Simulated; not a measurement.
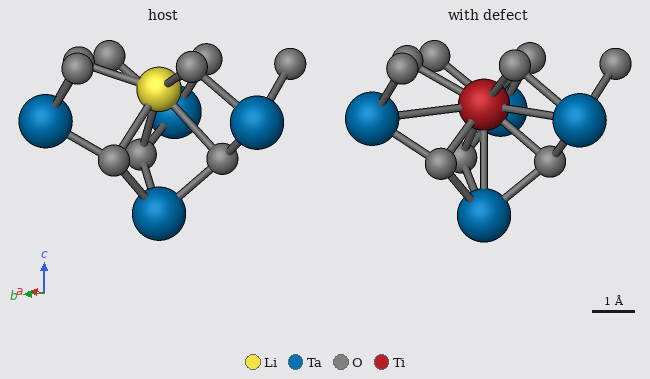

Left: perfect LiTaO3. Right: the same region with one point defect, after relaxing the atoms in a supercell of 40 sites. The picture is a ball-and-stick view of the atoms within 3.3 Å of one point, seen from a free direction.

These are results of DFT PBE, scalar-relativistic, plane waves, PAW, not measurements. Set-up: plane-wave cutoff 420 eV; k-point mesh 2 × 2 × 2; occupations gaussian; smearing width 0.01 eV; mesh shifted by (0.5, 0.5, 0.5); collinear spin. The cell is small and the k-mesh coarse, so the numbers are rough. A uniform background neutralises the charged cell. The axes drawn are those of the host's conventional cell.

Which defect is it?

A lithium atom is replaced by titanium.

The charge state of the cell is −1.

What does the relaxation do around it?

In the host the Li atom has 6 O at 2.07 to 2.31 Å; the Ti atom ends with 6 O at 2.13 to 2.16 Å. Of the host's atoms, a lithium atom moves furthest from its site, by 0.17 Å. The Ti atom itself moves about 0.37 Å from where it was put, the exact value depending on how a shift of the host is counted. The cell's net moment is 2.00 μB.

Wall times with 40 atoms in the input, where recorded: PBE single point, 4.3 s; PBE relaxation, 1.8 min. They ran on 4 threads of Intel Xeon Platinum 8488C (Sapphire Rapids). This isn't a like-for-like benchmark. The machines were shared, and the program was a development build.
